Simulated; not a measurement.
Ga36TeN35: several calculations on one system

Part 1: Relaxation

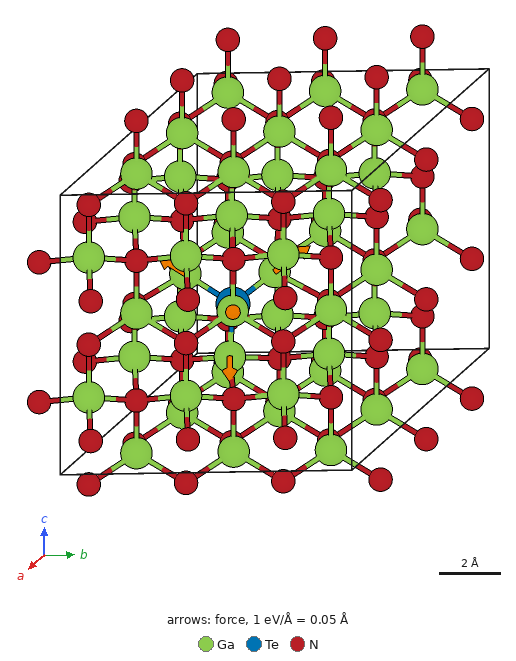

Starting geometry of a defect cell of composition Ga₃₆TeN₃₅ with the computed forces as orange arrows. Style: ball-and-stick. Shown: the cell of the calculation (origin shifted), from a free direction.

Case: Te on a N site (b), charge +0, atoms relaxed at the host's cell.

Method: DFT PBE, scalar-relativistic, plane waves, PAW. Set-up: plane-wave cutoff 420 eV; k-point mesh 2 × 2 × 2; occupations gaussian; smearing width 0.01 eV; collinear spin; atoms relaxed in a fixed cell; force threshold 0.025 eV/Å; at most 45 steps.

Q: What follows when this structure is relaxed?

A: It isn't relaxed: the largest force vector, on a Ga atom, is 30.82 eV/Å. The atoms end up moving mostly along the starting forces (cosine between the two patterns 0.88). The atom that moves furthest is a Ga atom (0.57 Å along [−1 2 1]). Largest moves by element: Ga 0.57 Å, N 0.14 Å, Te 0.06 Å. The lattice vectors keep their values. Some distances before and after: Ga–Te 1.812 → 2.434 Å, Ga–Te 1.930 → 2.468 Å, Ga–Te 1.909 → 2.434 Å, Ga–Te 2.019 → 2.434 Å. Among the angles between lasting bonds that change: Ga–N–Ga 114.0° → 96.8°, Te–Ga–N 113.9° → 96.7°, Ga–N–Ga 112.9° → 96.8°. The energy falls by 17.688 eV per cell of the calculation in 6 geometry steps. Largest force component: 25 eV/Å at the start, 0.0032 eV/Å at the end. The program noted that the starting moments weren't kept. Cost: 18 min on 8 threads of Intel(R) Xeon(R) Processor @ 2.50GHz (Skylake/Cascade Lake), on a shared host, peak memory 13 GiB.

Part 2: Relaxation

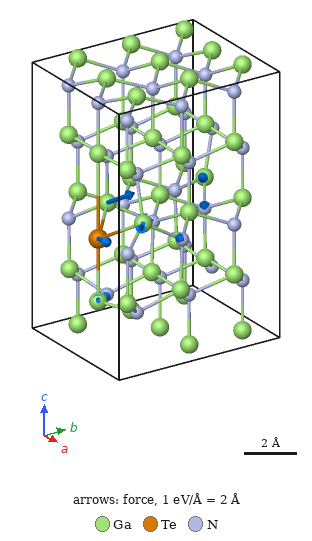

Starting geometry of a defect cell of composition Ga$_{36}$TeN$_{35}$ (cell charge +1) with the computed forces as blue arrows. The picture is a ball-and-stick view of the cell of the calculation, seen slightly off an axis.

Case: Te on a N site (b), charge +1, atoms relaxed at the host's cell.

These are results of DFT PBE, scalar-relativistic, plane waves, PAW, not measurements. Set-up: plane-wave cutoff 420 eV; k-point mesh 2 × 2 × 2; occupations gaussian; smearing width 0.01 eV; no spin polarisation; atoms relaxed in a fixed cell; force threshold 0.025 eV/Å; at most 45 steps.

Question: What follows when this structure is relaxed?

Answer: It isn't relaxed: the largest force vector, on a Ga atom, is 0.73 eV/Å. The final displacements follow the starting forces only in part (cosine between the two patterns 0.85). The energy falls by 34.8 meV per cell of the calculation in 2 accepted moves (3 points after the start). Largest force component: 0.72 eV/Å at the start, 0.012 eV/Å at the end. 1 step only repeated the SCF at the same geometry. The largest move is that of a Ga atom, 0.033 Å roughly along [1 3 0]. By element the largest moves are Ga 0.033 Å, Te 0.018 Å, N 0.007 Å. The cell stays as it was. Some distances before and after: Ga–Te 2.388 → 2.424 Å, Ga–Te 2.450 → 2.424 Å, Ga–N 1.960 → 1.934 Å, Ga–N 1.944 → 1.929 Å.

Limits of the set-up: the cell is charged, on a uniform background, and energies carry no finite-size correction.

Part 3: Defect

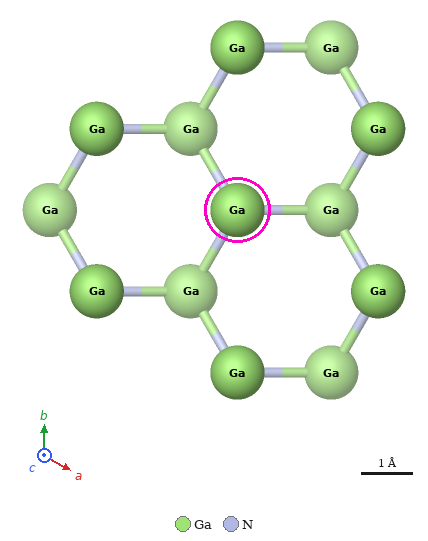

Perfect GaN. A ball-and-stick model of the atoms within 4.6 Å of one point, in a slice 4.2 Å thick across the line of sight, seen along the c axis.

Level of theory: DFT PBE, scalar-relativistic, plane waves, PAW. Settings: plane-wave cutoff 420 eV; k-point mesh 2 × 2 × 2; occupations gaussian; smearing width 0.01 eV; no spin polarisation. The cell is small and the k-mesh coarse, so the numbers are rough. A uniform background neutralises the charged cell. The axes drawn are those of the host's conventional cell.

A nitrogen atom is replaced by tellurium at the ringed place, in charge state +1. The supercell has 72 sites, and the atoms are relaxed at the host's cell.

**Predict the relaxed surroundings of the defect.**

In the host the N atom has 4 Ga at 1.97 to 1.98 Å; the Te atom ends with 4 Ga at 2.42 to 2.46 Å. Of the host's atoms, a gallium atom moves furthest from its site, by 0.60 Å. The Te atom itself moves about 0.11 Å from where it was put, the exact value depending on how a shift of the host is counted.

The relaxed defect, seen from the same direction:

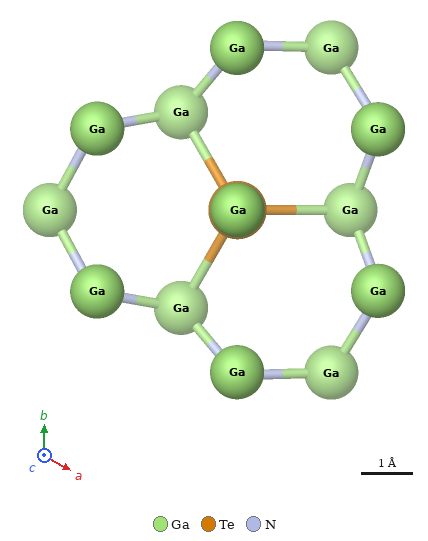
